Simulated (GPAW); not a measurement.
# Ge (Cmce) in GPAW: equation of state with LDA

Aim: the equation of state of Ge with LDA.

Everything below comes from runs of GPAW 26.7.0. Logs are shortened: lines on timing, memory, paths and dates and some standing lists are left out, and cuts for length are marked. The log counts tension as positive stress, the text compression.

**1. The crystal as given**

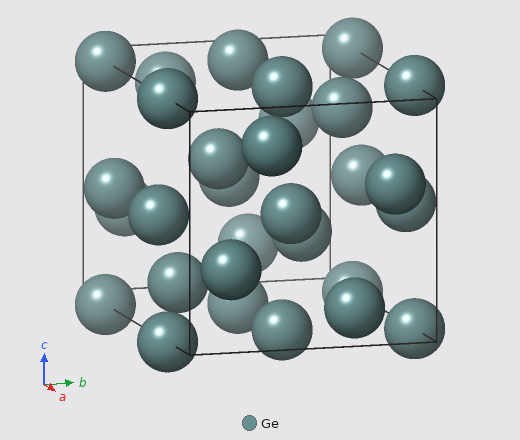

The structure, seen slightly off an axis (germanium teal).

This isn't the form of Ge at room conditions, which is diamond.

**2. Equation of state, LDA**

File run.py:

```python
from ase import Atoms
from ase.eos import EquationOfState
from ase.io import Trajectory
from ase.units import GPa
from gpaw import GPAW, PW

atoms = Atoms(['Ge', 'Ge', 'Ge', 'Ge', 'Ge', 'Ge', 'Ge', 'Ge'],
              cell=[[4.33681948, -2.99861268, 0.0],
                    [4.33681948, 2.99861268, 0.0],
                    [0.0, 0.0, 5.75046474]],
              scaled_positions=[[0.1675954, 0.8324046, 0.65799737],
                                [0.8324046, 0.1675954, 0.34200263],
                                [0.3324046, 0.6675954, 0.15799737],
                                [0.6675954, 0.3324046, 0.84200263],
                                [0.20799365, 0.20799365, 0.0],
                                [0.70799365, 0.70799365, 0.5],
                                [0.79200635, 0.79200635, 0.0],
                                [0.29200635, 0.29200635, 0.5]],
              pbc=True)

traj = Trajectory('eos.traj', 'w')
volumes, energies = [], []
for x in [0.94, 0.96, 0.98, 1.0, 1.02, 1.04, 1.06]:
    a = atoms.copy()
    a.set_cell(atoms.cell * x**(1 / 3), scale_atoms=True)
    calc = GPAW(mode=PW(600),
                xc='LDA',
                kpts={'size': (4, 4, 3), 'gamma': True},
                occupations={'name': 'fermi-dirac', 'width': 0.05},
                nbands=32,
                convergence={'density': 1e-05, 'energy': 1e-05},
                maxiter=150,
                txt=f'eos-{x:.2f}.txt')
    a.calc = calc
    energies.append(a.get_potential_energy(force_consistent=True))
    volumes.append(a.get_volume())
    p = -a.get_stress()[:3].mean() / GPa
    calc.write(f'eos-{x:.2f}.gpw')
    traj.write(a)
    print(f'{x:.2f} {volumes[-1]:10.4f} A^3 {energies[-1]:14.6f} eV {p:9.3f} GPa', flush=True)

v0, e0, B = EquationOfState(volumes, energies, eos='birchmurnaghan').fit()
print(f'V0 = {v0:.4f} A^3, E0 = {e0:.6f} eV, B0 = {B / GPa:.2f} GPa')
```

Potentials or basis: the program's PAW data sets (release 1.2.1) made for this functional, pw.

Launch:

```console
OMP_NUM_THREADS=1 python run.py
```

The log of the run:

```text
__  _  _
 | _ |_)|_||  |
 |__||  | ||/\| - 26.7.0

Input parameters:
  mode=PW(ecut=600.0),
  convergence={'density': 1e-05, 'energy': 1e-05},
  kpts=MonkhorstPack(size=(4, 4, 3), gamma=True),
  maxiter=150,
  nbands=32,
  occupations=Occupations(name='fermi-dirac', width=0.05),
  xc=XC(name='LDA')

Diagonalizing LCAO Hamiltonian
Converting LCAO to pw mode

                Ge
              Ge
          Ge       Ge

               Ge
             Ge
        Ge           Ge

Atoms  # Å, Bohr magnetons
|   | symbol |        x |         y |        z |    initial magnetic moments |
|---|--------|----------|-----------|----------|-----------------------------|
| 0 |     Ge | 4.278207 |  1.966563 | 3.732652 | ( 0.0000,  0.0000,  0.0000) |
| 1 |     Ge | 4.278207 | -1.966563 | 1.940094 | ( 0.0000,  0.0000,  0.0000) |
| 2 |     Ge | 4.278207 |  0.991523 | 0.896279 | ( 0.0000,  0.0000,  0.0000) |
| 3 |     Ge | 4.278207 | -0.991523 | 4.776467 | ( 0.0000,  0.0000,  0.0000) |
| 4 |     Ge | 1.779680 | -0.000000 | 0.000000 | ( 0.0000,  0.0000,  0.0000) |
| 5 |     Ge | 6.057886 | -0.000000 | 2.836373 | ( 0.0000,  0.0000,  0.0000) |
| 6 |     Ge | 6.776734 |  0.000000 | 0.000000 | ( 0.0000,  0.0000,  0.0000) |
| 7 |     Ge | 2.498527 | -0.000000 | 2.836373 | ( 0.0000,  0.0000,  0.0000) |

Unit cell  # Å
| periodic |        x |         y |        z |  lengths |    angles |
|----------|----------|-----------|----------|----------|-----------|
|      yes | 4.278207 | -2.958086 | 0.000000 | 5.201281 | 90.000000 |
|      yes | 4.278207 |  2.958086 | 0.000000 | 5.201281 | 90.000000 |
|      yes | 0.000000 |  0.000000 | 5.672746 | 5.672746 | 69.322390 |

Number of symmetries: 4
Symmetry operations  # r_c * U_cc + t_c -> r_c
|   | kind |            matrix            |
|---|------|------------------------------|
| 0 |  E   |  1, 0, 0,  0, 1, 0,  0, 0, 1 |
| 1 |  C2  |  0, 1, 0,  1, 0, 0,  0, 0,-1 |
| 2 |  σ   |  0,-1, 0, -1, 0, 0,  0, 0, 1 |
| 3 |  i   | -1, 0, 0,  0,-1, 0,  0, 0,-1 |

BZ-sampling:
  Number of BZ points: 48
  Number of IBZ points: 17

  Monkhorst-Pack size: [4, 4, 3]
  Monkhorst-Pack shift: [0.125, 0.125, 0.0]

K-points  # in reciprocal-cell coordinates
|     |                                coordinates |     weight |
|-----|--------------------------------------------|------------|
|   0 | (  0.00000000,   0.00000000,   0.00000000) | 0.02083333 |
|   1 | (  0.00000000,   0.00000000,   0.33333333) | 0.04166667 |
|   2 | (  0.25000000,  -0.25000000,  -0.33333333) | 0.04166667 |
|   3 | (  0.25000000,  -0.25000000,   0.00000000) | 0.04166667 |
|   4 | (  0.25000000,  -0.25000000,   0.33333333) | 0.04166667 |
|   5 | (  0.25000000,   0.00000000,  -0.33333333) | 0.08333333 |
|   6 | (  0.25000000,   0.00000000,   0.00000000) | 0.08333333 |
|   7 | (  0.25000000,   0.00000000,   0.33333333) | 0.08333333 |
|   8 | (  0.25000000,   0.25000000,   0.00000000) | 0.04166667 |
|   9 | (  0.25000000,   0.25000000,   0.33333333) | 0.08333333 |
| ... |                                            |            |
|  16 | (  0.50000000,   0.50000000,   0.33333333) | 0.04166667 |

Plane wave coefficients: 4825
Cutoff: 600.0 eV

Spin-components: 1 (collinear spins)
Bands:           32
Projectors:      40
Spin-degeneracy: 2
Datatype:        complex128

Parallelization:
  kpt:    1
  domain: 1
  band:   1

Density:
  Valence electrons: 32.0
  Components: 1
  Grid points: [30 30 35]
  Charge: 0.0  # |e|

Potential:
  Grid points: [30 30 35]

species:
  Ge:
    name:    Germanium
    Z:       32.0
    valence: 4
    core:    28
    charge:  0.0  # [|e|]
    compensation charges:
      type: gauss
      rc: 0.32  # [Å]
      lmax: 2
    cutoffs:
      filter: 1.77  # [Å]
      core: 3.42  # [Å]
    projectors
    | kind |    occ | energy [eV] | rcut [Å] |
    |------|--------|-------------|----------|
    |   4s |  2.000 |     -11.940 |    1.005 |
    |   4p |  2.000 |      -4.047 |    1.005 |
    |    s |        |      15.272 |    1.005 |
    |    p |        |      23.164 |    1.005 |
    |    d |        |       0.000 |    1.005 |

    Using partial waves for Ge as LCAO basis

Reference energy: -456142.541714  # eV

eigensolver:
  PPCG
  Converge bands: occupied
  niter=2

density mixing:
  MSR1-Mixer
  Pratt-step length: 0.05
  Maximum mixing coefficient: 0.75
  Old densities: 10
  SVD Regularization: 0.005
  Good broyden scale: 1.0
  Trust region scale: 1.0
  Backstep threshold: 4.0
  History deletion threshold: 6.0
  Fourier metric: weight=20.0, sigma=0.015

occupation numbers:
  Fermi-Dirac:
    width: 0.0500  # eV

poisson solver:
  ecut: 4800.0  # eV

xc functional:
  name: None

convergence criteria:
- Maximum integral of absolute [dens]ity change: 1e-05 electrons / valence electron
- Maximum [total energy] change in last 3 cyles: 1e-05 eV / valence electron
- Maximum integral of absolute [eigenst]ate change: 4e-08 eV^2 / valence electron
maximum number of iterations: 150

SCF iterations
|iter     | |      energy | eigst |  dens |
|---------|-|-------------|-------|-------|
|iter:   1| |  -39.185806 | -0.58 |       |
|iter:   2| |  -39.178342 | -2.89 | -1.27 |
|iter:   3| |  -39.094075 | -3.40 | -1.29 |
|iter:   4| |  -39.088582 | -4.22 | -1.88 |
|iter:   5| |  -39.088392 | -5.43 | -2.79 |
|iter:   6| |  -39.088398c| -6.32 | -3.15 |
|iter:   7| |  -39.088396c| -7.79c| -3.98 |
|iter:   8| |  -39.088396c| -8.49c| -4.65 |
|iter:   9| |  -39.088396c| -9.34c| -5.19c|

Converged in 9 steps
Energy contributions relative to reference atoms: (reference = -456142.541714)

Energy contributions:
  Kinetic:          88.817385
  Coulomb:         -77.798779
  Zero:             -0.037299
  External:          0.000000
  Xc:              -50.050321
  Entropy:          -0.038764
  Spinorbit:         0.000000
  ----------------------------
  Free energy:     -39.107778
  Extrapolated:    -39.088396

dipole moment: (0.002149, -0.000000, -37.365322)  # |e|*Ang

Fermi level: 8.350
Eigenvalues  # (at kpt = [0.000, 0.000, 0.000])
| band index |      eig [eV] | occ [0-2] |
|------------|---------------|-----------|
|          0 |        -5.444 |     2.000 |
|        ... |               |           |
|         11 |         5.620 |     2.000 |
|         12 |         5.682 |     2.000 |
|         13 |         6.051 |     2.000 |
|         14 |         6.112 |     2.000 |
|         15 |         6.280 |     2.000 |
|         16 |         6.950 |     2.000 |
[... 8 lines left out ...]
|         25 |        14.756 |     0.000 |
|         26 |        15.657 |     0.000 |
|        ... |               |           |
|         31 |        17.141 |     0.000 |

No gap
No difference between direct/indirect transitions

Stress tensor  # eV/Ang^3
|         x |        y |        z |
|-----------|----------|----------|
| -0.036930 | 0.000000 | 0.000000 |
|  0.000000 | 0.006457 | 0.000000 |
|  0.000000 | 0.000000 | 0.006074 |

# Writing to eos-0.96.gpw (mode='')
```

Run time: 4.5 min. Hardware: 1 thread of Arm Neoverse V2, shared host; peak memory 0.34 GiB.

What came out:

* Equilibrium volume: 18.25 Å³/atom
* Bulk modulus at fixed shape and positions: 78 GPa
* Pressure derivative of the bulk modulus: 4.5

Energy against volume, from the lowest point:
| volume (Å³/atom) | energy (meV/atom) |
| --- | --- |
| 17.574 | 6.42 |
| 17.948 | 1.17 |
| 18.321 | 0.00 |
| 18.695 | 2.48 |
| 19.069 | 8.20 |
| 19.443 | 16.84 |
| 19.817 | 28.07 |

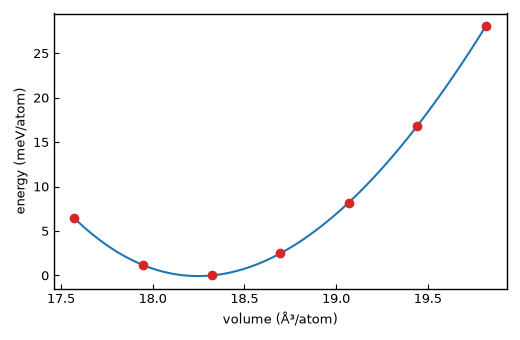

Energy against volume with the fitted curve.

Caveat: the k mesh is coarse (spacing up to 0.36 Å⁻¹), so the values aren't converged; the cell was scaled at fixed shape and fractional positions, which overstates the stiffness of a crystal with free parameters, most of all of layers and chains.
